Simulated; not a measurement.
**CuSbSe2: further runs on the relaxed cell**

The task, for CuSbSe2: repeat the electronic structure at other levels of theory.

Computed with an electronic-structure code (DFT PBE+D3(BJ), scalar-relativistic, plane waves, PAW, unless a step's input says otherwise).

**1. The structure to begin with**

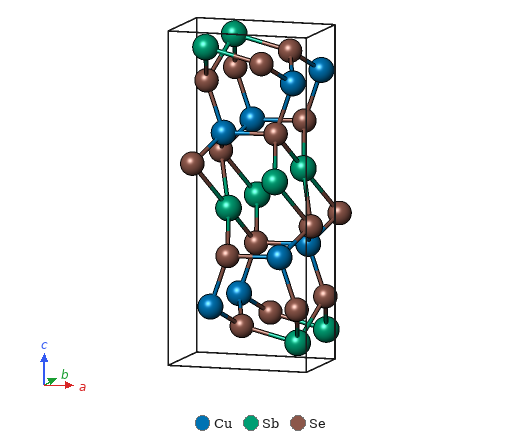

Start, viewed slightly off an axis; copper blue, antimony teal, selenium brown. 1×2×1 cells are drawn.

As a file:

```xyz
16
Lattice="6.3251 0.0000 0.0000 0.0000 3.9720 0.0000 0.0000 0.0000 14.7102" Properties=species:S:1:pos:R:3 pbc="T T T"
Cu    1.5561    2.9790    9.8706
Cu    4.7690    0.9930    4.8396
Cu    4.7187    2.9790   12.1947
Cu    1.6065    0.9930    2.5155
Sb    1.7783    2.9790    6.5645
Sb    1.3842    0.9930   13.9196
Sb    4.9409    2.9790    0.7906
Sb    4.5468    0.9930    8.1458
Se    5.5532    0.9930    2.5731
Se    5.5494    2.9790    5.9440
Se    0.7719    2.9790   12.1371
Se    2.3907    0.9930    4.7820
Se    2.3868    2.9790    1.4111
Se    0.7757    0.9930    8.7662
Se    3.9383    0.9930   13.2991
Se    3.9344    2.9790    9.9282
```

It goes back to an entry of the Materials Project, which need not be the stable form.

It is the result of an earlier relaxation at this level (volume 23.10 Å³/atom; gap on the mesh: 0.44 eV).

**2. The same geometry with r2SCAN**

File input.yaml:

```yaml
crystal:
  lattice:
    - [6.3251210578, 0.0, 0.0]
    - [0.0, 3.9720163857, 0.0]
    - [0.0, 0.0, 14.710231154]
  atoms:
    - { symbol: Cu, position: [0.2460204548, 0.75, 0.6710038945] }
    - { symbol: Cu, position: [0.7539795452, 0.25, 0.3289961055] }
    - { symbol: Cu, position: [0.7460204548, 0.75, 0.8289961055] }
    - { symbol: Cu, position: [0.2539795452, 0.25, 0.1710038945] }
    - { symbol: Sb, position: [0.2811550097, 0.75, 0.4462518183] }
    - { symbol: Sb, position: [0.2188449903, 0.25, 0.9462518183] }
    - { symbol: Sb, position: [0.7811550097, 0.75, 0.0537481817] }
    - { symbol: Sb, position: [0.7188449903, 0.25, 0.5537481817] }
    - { symbol: Se, position: [0.8779666234, 0.25, 0.1749182139] }
    - { symbol: Se, position: [0.8773550713, 0.75, 0.4040719841] }
    - { symbol: Se, position: [0.1220333766, 0.75, 0.8250817861] }
    - { symbol: Se, position: [0.3779666234, 0.25, 0.3250817861] }
    - { symbol: Se, position: [0.3773550713, 0.75, 0.0959280159] }
    - { symbol: Se, position: [0.1226449287, 0.25, 0.5959280159] }
    - { symbol: Se, position: [0.6226449287, 0.25, 0.9040719841] }
    - { symbol: Se, position: [0.6220333766, 0.75, 0.6749182139] }
basis:
  ecutwfc: 500
kpoints:
  mp_grid: { grid: [6, 10, 4] }
  band_path:
    path:
      - [[0.0, 0.0, 0.0], [0.5, 0.0, 0.0], [0.5, 0.5, 0.0], [0.0, 0.5, 0.0], [0.0, 0.0, 0.0], [0.0, 0.0, 0.5], [0.5, 0.0, 0.5], [0.5, 0.5, 0.5], [0.0, 0.5, 0.5], [0.0, 0.0, 0.5]]
      - [[0.5, 0.0, 0.0], [0.5, 0.0, 0.5]]
      - [[0.0, 0.5, 0.0], [0.0, 0.5, 0.5]]
      - [[0.5, 0.5, 0.0], [0.5, 0.5, 0.5]]
    npoints: 10
hamiltonian:
  xc: r2scan
scf:
  occupations: { method: gaussian, width: 0.02 }
  n_extra_bands: 40
output:
  forces: true
  stress: true
  eigenvalues: true
  populations: true
  dos: { projected: true, de: 0.02, nscf_kmesh: { grid: [9, 15, 6] } }
  bader: false
  write_density: true
  write_potential: true
  elf: true
  volumetric_format: npy
```

The run is started by

```sh
$ dft run input.yaml --threads 8 --pin off --max-ram 22528MiB --backend cpu --events-out ev --progress --plain --runs-dir out
```

The program printed:

```text
Warning: RAYON_NUM_THREADS=8 ignored (pool sized by the plan → 8); use --threads N
scf.n_extra_bands = 40 over 132 filled bands (N_el = 264.0): the run solves 172 bands
Engine: dft, x86_64-unknown-linux-gnu
Pseudopotentials: kind: paw
Pseudopotential: Cu, paw, valence charge 19, recommended cutoff 500 eV (meta_gga), Cu.paw
Pseudopotential: Sb, paw, valence charge 15, recommended cutoff 500 eV (meta_gga), Sb.paw
Pseudopotential: Se, paw, valence charge 16, recommended cutoff 500 eV (meta_gga), Se.paw
Functional definition: r2SCAN
  parameter k0 = 0.174
  parameter k1 = 0.065
  parameter a1 = 4.9479
  exchange = r2scan_x(k0 = k0, k1 = k1, a1 = a1)
  correlation = r2scan_c
Crystal: 16 atoms, lattice volume = 369.572 Å³
Basis set: ecut = 500 eV, 9421 PW (Γ), exchange–correlation on 192×120×432 points (64 copies of the dense FFT grid, shifted against one another)
Bands: 172, of which v1, the nominal top of the filled ones, is band 132 counted from 1 (131 counted from 0)
Symmetry: 8 space group operations
Space group: Pnma (ITA 62), of the structure as read, at distance tolerance 7.2e-5 Å
k-points: 72 of 240
Non-local potential: Cu, projectors of the file, l = 0: 3, l = 1: 2, l = 2: 3, l = 3: 1
Non-local potential: Sb, projectors of the file, l = 0: 2, l = 1: 2, l = 2: 2, l = 3: 2
Non-local potential: Se, projectors of the file, l = 0: 2, l = 1: 2, l = 2: 3, l = 3: 1
PAW form: soft (Blöchl's): semilocal exchange-correlation on the pseudo side does not see the compensation charge
PAW frozen core: Cu, regenerated for the run's functional (the file was generated under x = pbe(κ = 0.804, μ = 0.2195149727645171), c = pbe(β = 0.06672455060314922))
PAW frozen core: Sb, regenerated for the run's functional (the file was generated under x = pbe(κ = 0.804, μ = 0.2195149727645171), c = pbe(β = 0.06672455060314922))
PAW frozen core: Se, regenerated for the run's functional (the file was generated under x = pbe(κ = 0.804, μ = 0.2195149727645171), c = pbe(β = 0.06672455060314922))
PAW one-centre angular grid: Cu, 590 points (default); XC on 160 Gauss nodes
PAW one-centre angular grid: Sb, 590 points (default); XC on 160 Gauss nodes
PAW one-centre angular grid: Se, 590 points (default); XC on 160 Gauss nodes
Initial density: superposition of atomic densities (neutral atoms: chi_scale 0, normalization atom), corrected by the library's trained network
Initial wavefunctions: pseudopotential atomic-orbital guess
Functional: x = r2scan, c = r2scan; τ floored in thin density (d = 2e-4 eV/Å³)
SCF iter   1: F=—  HF=-96350.454375 eV  |F-HF|=—  |Δ(HF+E_count)|=         —  Δρ=2.20e-2  dr2=1.36e0  dr2_τ=3.13e-2  ethr=1.77e-3  ⟨swp⟩=6.0  Hψ=47344  notcnv=0  defer=1299
preconditioner: auto → Resta (q_TF=auto, 2.580 Å⁻¹)  ε∞=4.3  [insulator: Δε(μ)=0.818 eV  Ē_g=11.214 eV  σ=0.020 eV  W_gap=1.00  n_scr=114 (ndim 8)  ℏωp=20.4 eV  f_vac=0.060  D(μ)=0.00/eV (n_scr^D=0)  ε∞_Penn≈4.3]
SCF iter   2: F=—  HF=-96350.570028 eV  |F-HF|=—  |Δ(HF+E_count)|=   1.16e-1  Δρ=2.04e-2  dr2=1.04e0  dr2_τ=8.09e-3  ethr=5.15e-4  ⟨swp⟩=2.0  Hψ=24183  notcnv=0  defer=2457
SCF iter   3: F=—  HF=-96350.350238 eV  |F-HF|=—  |Δ(HF+E_count)|=   2.20e-1  Δρ=5.71e-3  dr2=9.61e-2  dr2_τ=6.19e-4  ethr=3.94e-4  ⟨swp⟩=2.0  Hψ=19566  notcnv=0  defer=2457
SCF iter   4: F=—  HF=-96350.340272 eV  |F-HF|=—  |Δ(HF+E_count)|=   9.97e-3  Δρ=1.02e-3  dr2=3.38e-3  dr2_τ=6.35e-5  ethr=3.64e-5  ⟨swp⟩=2.0  Hψ=14822  notcnv=0  defer=2457
SCF iter   5: F=—  HF=-96350.340928 eV  |F-HF|=—  |Δ(HF+E_count)|=   6.56e-4  Δρ=7.34e-4  dr2=1.62e-3  dr2_τ=1.49e-5  ethr=1.28e-6  ⟨swp⟩=2.0  Hψ=12364  notcnv=0  defer=2457
SCF iter   6: F=—  HF=-96350.341239 eV  |F-HF|=—  |Δ(HF+E_count)|=   3.11e-4  Δρ=1.51e-4  dr2=6.18e-5  dr2_τ=1.16e-6  ethr=6.15e-7  ⟨swp⟩=2.0  Hψ=13116  notcnv=0  defer=2457
SCF iter   7: F=—  HF=-96350.341398 eV  |F-HF|=—  |Δ(HF+E_count)|=   1.59e-4  Δρ=6.39e-5  dr2=1.16e-5  dr2_τ=7.93e-8  ethr=2.34e-8  ⟨swp⟩=2.0  Hψ=17127  notcnv=0  defer=2457
SCF iter   8: F=—  HF=-96350.341401 eV  |F-HF|=—  |Δ(HF+E_count)|=   2.67e-6  Δρ=1.92e-5  dr2=1.26e-6  dr2_τ=3.58e-8  ethr=4.39e-9  ⟨swp⟩=2.0  Hψ=13059  notcnv=0  defer=2457
SCF iter   9: F=-96350.341400 eV  HF=-96350.341400 eV  |F-HF|=3.74e-8  |Δ(HF+E_count)|=   1.92e-7  Δρ=3.37e-6  dr2=6.15e-8  dr2_τ=1.50e-9  ethr=3.79e-11  ⟨swp⟩=15.3  Hψ=110903  notcnv=0
SCF 1 converged in 9 iterations: F = -96350.341400 eV  dr2 = 6.15e-8
NSCF: frozen V_eff on 124 k-points
NSCF: frozen V_eff on 160 k-points
SCF converged after 9 iterations
Free energy (F): -96350.341400 eV
Harris-Foulkes:  -96350.341400 eV  (|F-HF|=3.74e-8)
Internal energy: -96350.341400 eV  (E = F + TS)
E sigma→0 (E₀):  -96350.341400 eV
Fermi energy:    9.951077 eV
--- Per-component energies (eV) ---
  E_band       = -5773.335377
  E_kinetic    = 2973.401922
  E_local      = -47895.770128  (includes V_loc(G=0)·N_el)
  E_nonlocal   = -1693.156184
  E_hartree    = 22436.764355
  E_xc         = -1626.226984
  E_vxc        = -1747.667793  (∫ρ·V_xc dr)
  E_paw        = -40548.136554  (= ΣΔE_a)
  E_vpaw       = -2387.293304  (= ΣTr[D̂ρ^β])
  E_aug_tail   = -0.001102  (compensation charges beyond the density's cutoff)
  E_vtau       = 103.657993  (kinetic-family band-sum trace: ∫τ·v_τ [+ j·A + Jᵃ·Aᵃ] dr)
  E_ewald      = -29983.918279
  E_core_change = -13.298446  (= ΣΔE_core)
  E_smearing   = -0.000000  (= −TS)
  E_closure    = 0.000000  (closes the sum)
  Σ components = -96350.341400   (vs F -96350.341400, Δ=0.00e0)
--- Forces (eV/Å), atoms counted from 1 ---
  atom   1  Cu     0.01228096    -0.00000000     0.02220337
  atom   2  Cu    -0.01228096     0.00000000    -0.02220337
  atom   3  Cu     0.01228096    -0.00000000    -0.02220337
  atom   4  Cu    -0.01228096     0.00000000     0.02220337
  atom   5  Sb    -0.17774203    -0.00000000    -0.25317564
  atom   6  Sb     0.17774203    -0.00000000    -0.25317564
  atom   7  Sb    -0.17774203     0.00000000     0.25317564
  atom   8  Sb     0.17774203     0.00000000     0.25317564
  atom   9  Se     0.00323324    -0.00000000    -0.09516158
  atom  10  Se     0.15126164    -0.00000000    -0.02483603
  atom  11  Se    -0.00323324     0.00000000     0.09516158
  atom  12  Se     0.00323324     0.00000000     0.09516158
  atom  13  Se     0.15126164     0.00000000     0.02483603
  atom  14  Se    -0.15126164     0.00000000     0.02483603
  atom  15  Se    -0.15126164    -0.00000000    -0.02483603
  atom  16  Se    -0.00323324    -0.00000000    -0.09516158
  max |Σ_I F_I| component: 1.73e-17 eV/Å
--- Stress (GPa, compression-positive) ---
        1.035235       0.000000      -0.000000
        0.000000       1.214629       0.000000
       -0.000000       0.000000       1.473357
  P = ⅓ Tr σ = 1.2411 GPa (12.411 kbar)
--- Band table (eV; the first three rows and the last of 72) ---
  k-point 0: bands = ["-106.0274", "-106.0274", "-106.0274", "-106.0273", "-61.8894", "-61.8894", "-61.8893", "-61.8893", "-61.8872", "-61.8872", "-61.8871", "-61.8871", "-61.8582", "-61.8582", "-61.8582", "-61.8582", "-39.2022", "-39.2022", "-39.2021", "-39.2021", "-39.1996", "-39.1996", "-39.1996", "-39.1996", "-39.1302", "-39.1302", "-39.1301", "-39.1301", "-39.1293", "-39.1293", "-39.1291", "-39.1291", "-39.1198", "-39.1198", "-39.1197", "-39.1197", "-39.1086", "-39.1086", "-39.1085", "-39.1085", "-39.0902", "-39.0902", "-39.0900", "-39.0900", "-39.0767", "-39.0767", "-39.0764", "-39.0764", "-38.9886", "-38.9886", "-38.9884", "-38.9884", "-38.9861", "-38.9861", "-38.9860", "-38.9860", "-20.9865", "-20.9865", "-20.9863", "-20.9863", "-20.9821", "-20.9821", "-20.9815", "-20.9815", "-20.9327", "-20.9327", "-20.9323", "-20.9323", "-20.9192", "-20.9192", "-20.9074", "-20.9074", "-20.9039", "-20.9039", "-20.9036", "-20.9036", "-5.6264", "-5.3826", "-5.0699", "-4.6806", "-4.1414", "-4.0663", "-3.9729", "-3.8058", "0.0707", "0.1929", "0.2069", "0.6172", "3.2280", "3.6224", "4.3186", "4.7093", "4.8215", "5.3338", "5.3922", "5.4140", "5.6768", "5.7357", "5.9946", "6.0220", "6.0493", "6.0658", "6.1276", "6.1770", "6.4143", "6.4494", "6.4594", "6.5010", "6.9153", "6.9927", "7.0123", "7.3454", "7.4664", "7.4665", "7.5174", "7.5540", "7.7132", "7.7140", "7.8022", "7.8120", "8.1064", "8.1922", "8.3379", "8.7486", "8.8979", "9.2256", "9.2923", "9.3870", "9.3957", "9.4407", "9.4861", "9.5942", "10.6340", "10.8180", "11.0937", "11.3641", "11.3642", "11.6184", "11.8362", "12.0422", "12.0853", "12.1776", "12.5773", "12.6701", "13.6777", "14.2140", "14.5838", "15.0215", "15.0722", "15.9750", "16.0144", "16.1543", "16.2845", "16.4935", "16.6816", "16.7146", "16.8189", "17.1102", "17.4574", "17.5988", "18.0048", "18.0770", "18.0969", "18.1287", "18.2445", "18.2928", "18.4023", "18.4347", "18.6924", "18.7607", "19.2903", "19.3170"]
[... 3 lines left out ...]
--- Löwdin populations: 16 sites ---
  site symbol       q [e]
     0     Cu     18.3951
     1     Cu     18.3951
     2     Cu     18.3951
     3     Cu     18.3951
     4     Sb     14.4221
     5     Sb     14.4221
     6     Sb     14.4221
     7     Sb     14.4221
     8     Se     16.4326
     9     Se     16.4900
    10     Se     16.4326
    11     Se     16.4326
    12     Se     16.4900
    13     Se     16.4900
    14     Se     16.4900
    15     Se     16.4326
  spilling = 0.003942 (of n_electrons = 264.000000)
```

It took 3.1 min on 8 threads of Intel Xeon Platinum 8488C (Sapphire Rapids), shared host; peak memory 9.3 GiB.

Per atom:

| atom | Löwdin electrons |
| --- | --- |
| Cu1 | 18.40 |
| Cu2 | 18.40 |
| Cu3 | 18.40 |
| Cu4 | 18.40 |
| Sb5 | 14.42 |
| Sb6 | 14.42 |
| Sb7 | 14.42 |
| Sb8 | 14.42 |
| Se9 | 16.43 |
| Se10 | 16.49 |
| Se11 | 16.43 |
| Se12 | 16.43 |
| Se13 | 16.49 |
| Se14 | 16.49 |
| Se15 | 16.49 |
| Se16 | 16.43 |

The Löwdin counts miss 1.04 of the 264 electrons, which the atomic orbitals do not span, so they are no charges.

bands.tsv at the labelled points (eV, zero at the valence-band top; the bands nearest the gap):

```
point  band 129  band 130  band 131  band 132  band 133  band 134  band 135  band 136
    Γ     -0.24     -0.19     -0.15     -0.04      1.00      1.19      1.46      1.73
    X     -0.39     -0.39     -0.33     -0.33      0.97      0.97      1.28      1.28
    S     -0.87     -0.87     -0.87     -0.87      0.79      0.79      0.79      0.79
    Y     -0.91     -0.91     -0.78     -0.78      1.72      1.72      2.26      2.26
    Γ     -0.24     -0.19     -0.15     -0.04      1.00      1.19      1.46      1.73
    Z     -0.23     -0.23      0.00      0.00      1.12      1.12      1.53      1.53
    U     -0.39     -0.39     -0.31     -0.31      0.91      0.91      1.40      1.40
    R     -0.85     -0.85     -0.85     -0.85      0.64      0.64      0.64      0.64
    T     -0.94     -0.94     -0.79     -0.79      1.61      1.61      1.72      1.72
    Z     -0.23     -0.23      0.00      0.00      1.12      1.12      1.53      1.53
    X     -0.39     -0.39     -0.33     -0.33      0.97      0.97      1.28      1.28
    U     -0.39     -0.39     -0.31     -0.31      0.91      0.91      1.40      1.40
    Y     -0.91     -0.91     -0.78     -0.78      1.72      1.72      2.26      2.26
    T     -0.94     -0.94     -0.79     -0.79      1.61      1.61      1.72      1.72
    S     -0.87     -0.87     -0.87     -0.87      0.79      0.79      0.79      0.79
    R     -0.85     -0.85     -0.85     -0.85      0.64      0.64      0.64      0.64
```

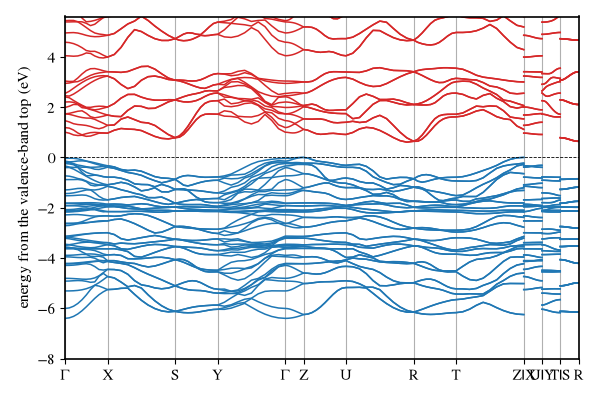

Bands along the path; filled bands blue, empty bands red. Deeper bands lie below the window drawn.

Counts of states by energy window (eV from the valence-band top), total and by projection:

```
from  to  total  Cu 3d  Sb 5p  Se 4p
  -8  -7   0.00   0.00   0.00   0.00
  -7  -6   1.51   0.03   0.38   0.90
  -6  -5   8.76   0.43   2.18   5.35
  -5  -4  11.87   1.69   2.18   7.20
  -4  -3  18.15   6.33   1.47   9.61
  -3  -2  16.85  12.43   0.74   2.88
  -2  -1  20.32  13.51   1.47   4.25
  -1   0  10.53   4.47   0.57   4.86
   0   1   1.01   0.06   0.43   0.33
   1   2   7.83   0.25   3.85   2.47
   2   3   9.70   0.21   5.02   3.06
   3   4   5.48   0.10   2.78   1.77
   4   5   3.58   0.03   0.16   0.38
   5   6   7.22   0.03   0.25   0.75
```

Below -8 eV lie 176 or so more states.

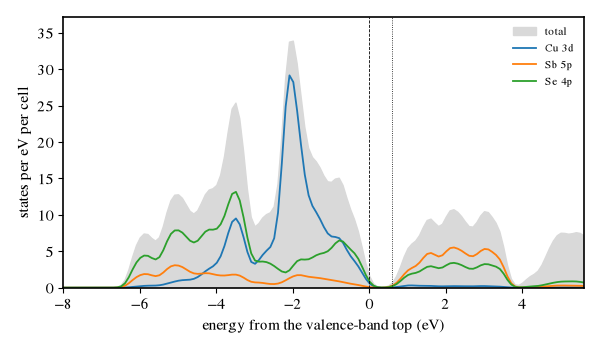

Total and projected density of states, smoothed over about 0.40 eV. The dotted line marks the lowest empty level found on the path.

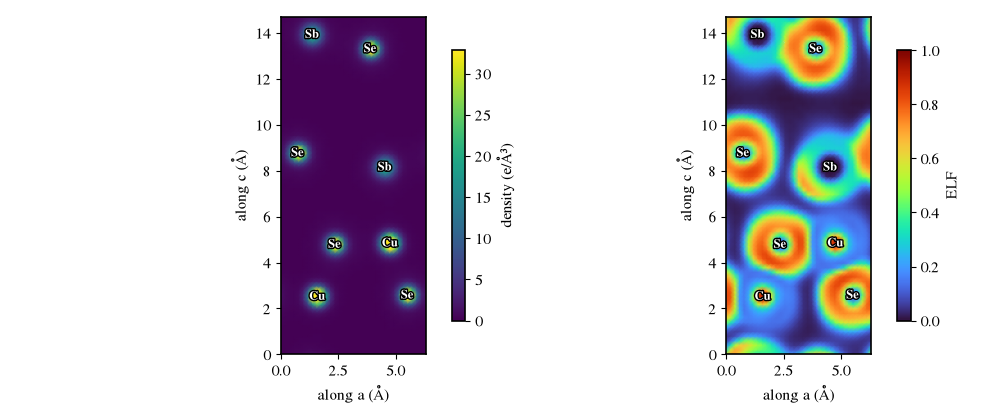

Density (left) and ELF (right) in a lattice plane of the grid's cell (edges 6.33 and 14.71 Å, at 0.250 of the third edge), which holds Cu and Sb and Se. Only atoms in the plane are labelled; the density scale stops at 32.83 e/Å³. Both are smooth fields of the valence electrons: close to the nuclei they are not physical.

The highest ELF values outside the cores: 0.84 beside Se, off the lines to its neighbours, 0.9 Å from Se; 0.83 on the Se–Cu line, 0.9 Å from Se; 0.79 on the Se–Sb line, 0.9 Å from Se.

(Continued in part 2 of 2.)
